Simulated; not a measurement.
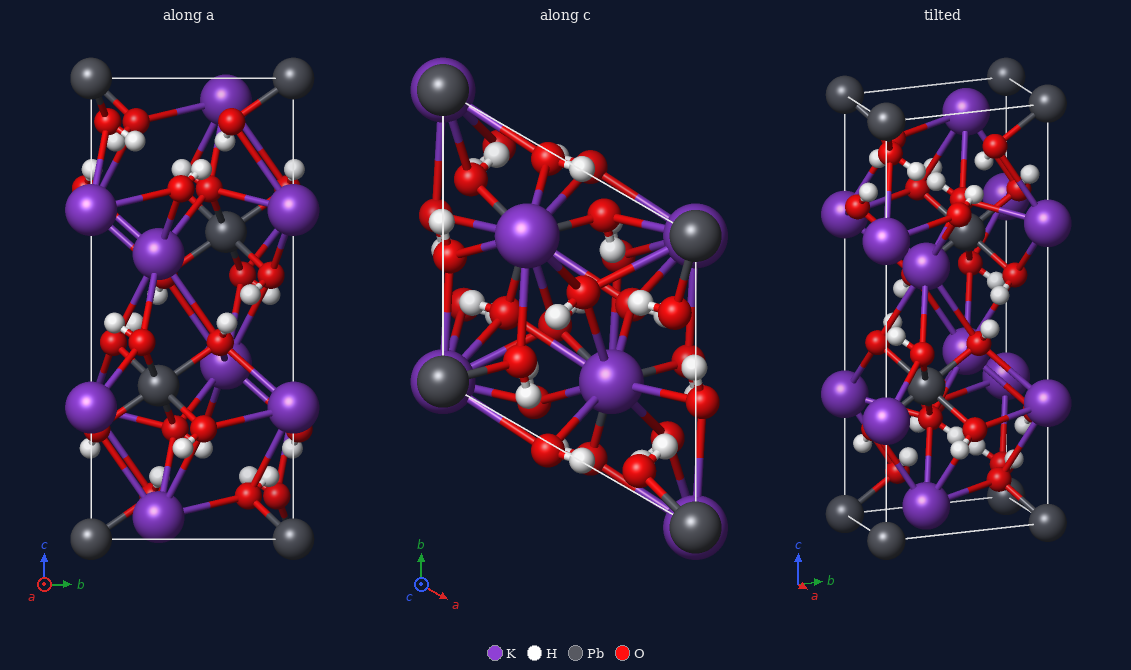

The crystal in a ball-and-stick representation, seen along the a axis, along the c axis and slightly off an axis. The lines enclose the conventional unit cell; boundary atoms appear with their images.

Caption:

- Formula: K₂H₆PbO₆.
- The symmetry is that of R-3 (No. 148), on a rhombohedral (trigonal R) lattice.
- With Z = 3, the cell contains 6 K, 18 H, 3 Pb, 18 O.
- Each K atom is coordinated by nine O. Each H has one O. Around each Pb lie six O in an octahedral arrangement. Each O has three K, one H and one Pb.
- With all bonds counted the structure is a three-dimensional framework. Leaving out the bonds to K, what remains is separate H6PbO6 groups.

Provenance: a structure listed in the Materials Project. Earlier steps of the study may have refined or changed the cell and positions. It was the input of a calculation with the program.

The run behind this (15 atoms in its input) took 6.8 s on one thread of Intel Xeon 6975P-C (Granite Rapids). The host was shared, and the program was a development build.
